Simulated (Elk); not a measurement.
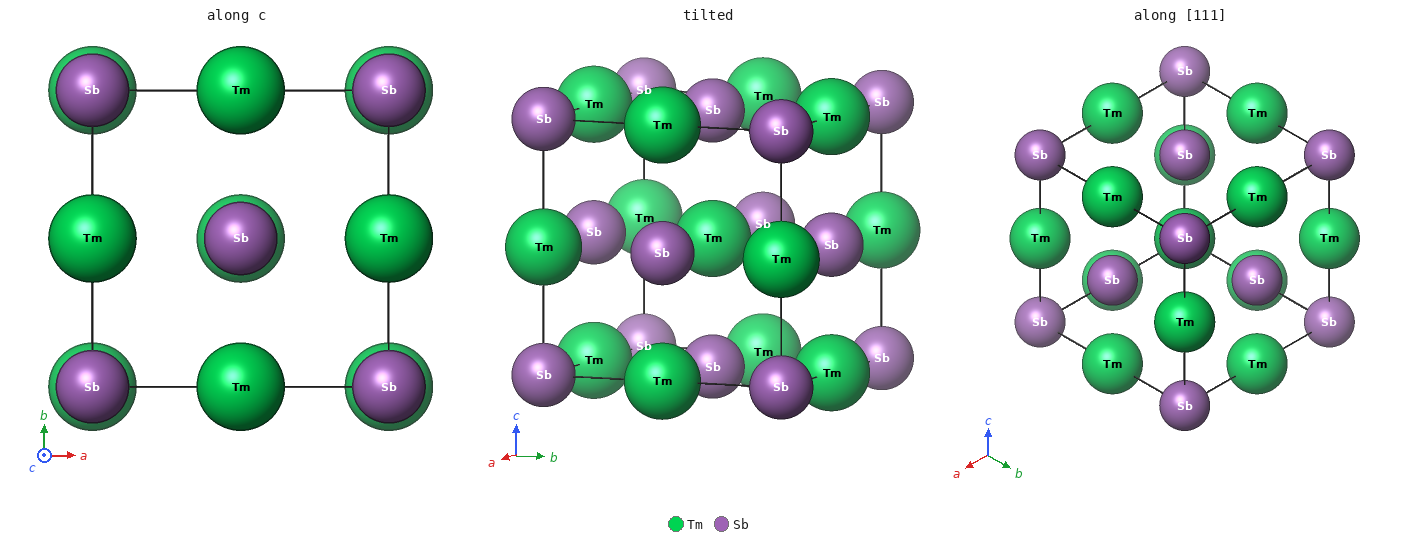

An orthographic spheres-only view of the structure, along the c axis, slightly off an axis and along [111]. The lines enclose the conventional unit cell; boundary atoms appear with their images.

### Formula?

TmSb. The cell holds 4 Tm, 4 Sb, counting shared atoms by their share.

### What kind of lattice is this?

Face-centred cubic.

### Which space group does it belong to?

Fm-3m (No. 225), with Tm on 4b and Sb on 4a.

### Which prototype does it follow?

Rock salt (NaCl type).

Starting structure: a structure listed in the Materials Project. The cell was then strained or its atoms displaced on purpose. It went into a calculation with Elk.

The Elk run behind this (2 atoms in its input) took 3.6 min of wall time on one thread (processor not recorded).
